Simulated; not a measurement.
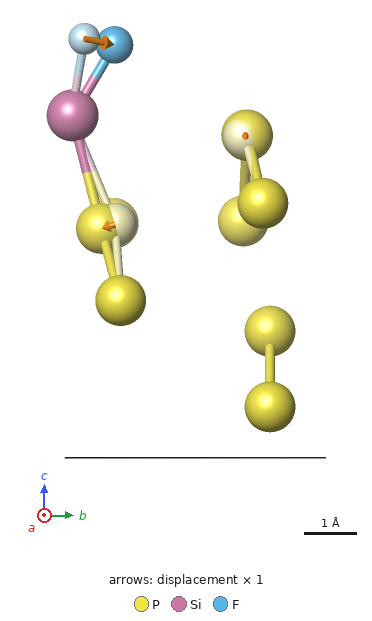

A constrained relaxation of a slab of composition SiP12F (cut from the Cmce phase). The starting structure is drawn faded, the final one solid; orange arrows show the displacements, at their true length.

A ball-and-stick model of the cell of the calculation, outlined in the plane, without the vacuum, seen along the a axis.

Case: SiF put at a hollow P-P-P site. The slab is the (0 0 1) face of P with SiF on it. 6 atoms are held fixed.

The calculation used DFT PBE+D3(BJ), scalar-relativistic, plane waves, PAW. Settings: plane-wave cutoff 420 eV; k-point mesh 5 × 6 × 1; occupations gaussian; smearing width 0.1 eV; no spin polarisation; dipole correction; atoms relaxed in a fixed cell; force threshold 0.03 eV/Å; at most 70 steps.

Which element moves most?

Answer. Fluorine: up to 0.69 Å, against 0.49 Å for phosphorus.

Describe the change and its energy.

Answer. The largest move is that of the F atom, 0.69 Å at 80° to the normal (−c side). By element the largest moves are F 0.69 Å, P 0.49 Å, Si 0.06 Å. The cell doesn't change. Near-neighbour distances that change, for instance: P–Si 2.183 → 2.709 Å, P–P 3.352 → 2.866 Å, P–Si 2.403 → 2.296 Å, P–P 2.219 → 2.319 Å. Bond angles that change, for instance: P–Si–F 94.3° → 119.5°, P–P–Si 56.5° → 72.5°, P–P–P 105.7° → 90.5°. After 7 geometry steps the energy has fallen by 1.629 eV per cell of the calculation. Largest force component left free by the constraints: 3.8 eV/Å at the start, 0.019 eV/Å at the end.

Limits of the set-up: the cell has an odd number of electrons but was run without spin polarisation; the periodic images lie only 5.4 Å apart, so the values are limited by the cell's size.

Cost: the PBE+D3(BJ) relaxation behind this (14 atoms in its input) took 3 min (wall time) on 2 threads of Intel Xeon 6975P-C (Granite Rapids), with a peak memory of 1.4 GiB. Command: `dft run input.yaml --threads 2 --pin off --max-ram 5120MiB --backend cpu --events-out ev --progress --plain --runs-dir out`. The host was shared with other jobs. The program was a development build.
